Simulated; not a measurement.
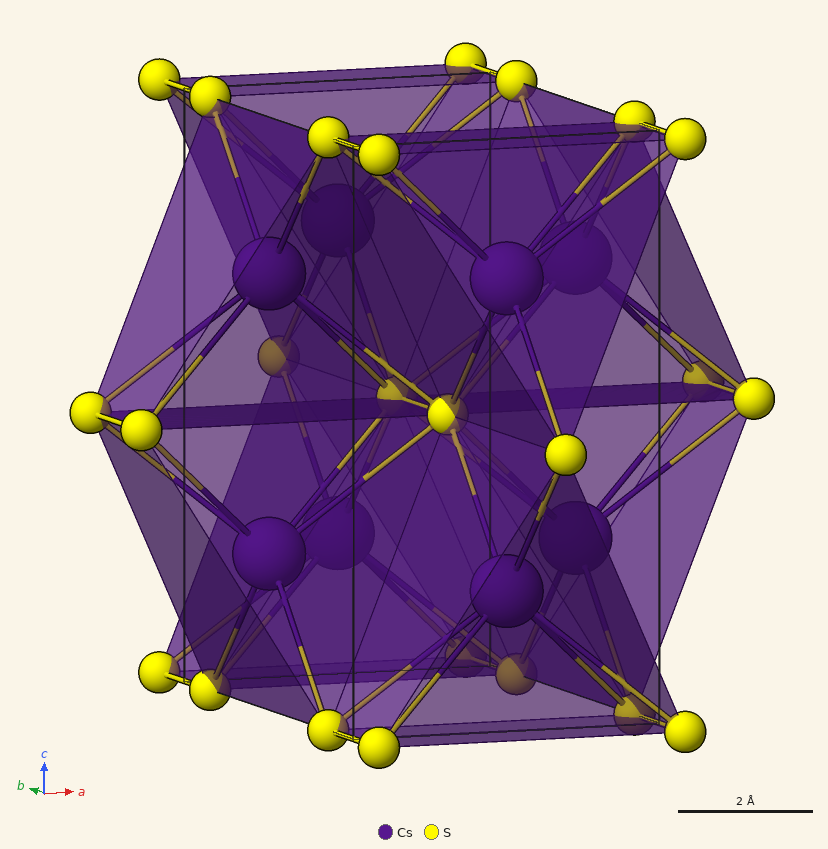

The figure gives a polyhedral picture of the atoms, viewed slightly off an axis. Atoms at the boundary of the conventional unit cell (the box) are drawn once for each face, edge or corner they touch. A few atoms beyond the faces are included.

CsS, space group Immm (No. 71), a = 4.912 Å, b = 6.985 Å, c = 8.947 Å, α = 90.00°, β = 90.00°, γ = 90.00°. The structure comes from a structure as deposited in the Crystallography Open Database. The cell was then strained or its atoms displaced on purpose. A calculation with the program used it as input.

This one geometry was computed with an electronic-structure code (DFT, plane waves, PAW) at three levels of theory: r2SCAN, HSE06 and PBE. It was relaxed with r2SCAN and then strained.

### How does the band gap change with the level of theory?

PBE: a gap of 1.69 eV, indirect; r2SCAN: a gap of 1.97 eV, indirect; HSE06: a gap of 2.69 eV, indirect.

### Collect the results in a table.

| level | cutoff (eV) | k-mesh of the run's cell | gap (eV) | pressure (GPa) |
| --- | --- | --- | --- | --- |
| r2SCAN | 500 | 6×6×6 | 1.97 | 2.0 |
| HSE06 | 420 | 4×4×4 | 2.69 | 2.0 |
| PBE | 420 | 6×6×6 | 1.69 | 2.4 |

Gaps are taken on the k-mesh or band path of each run.

Wall times with 4 atoms in the input: PBE single point, 7 s; r2SCAN single point, 15 s; HSE06 single point, 3.2 min. They ran on 4 threads of Arm Neoverse N1. Launch command: `dft run input.yaml --threads 4 --pin off --max-ram 3686MiB --backend cpu --events-out ev --progress --plain --runs-dir out`. Each time covers all that its run computed. The hosts were shared with other jobs. The program was a development build.
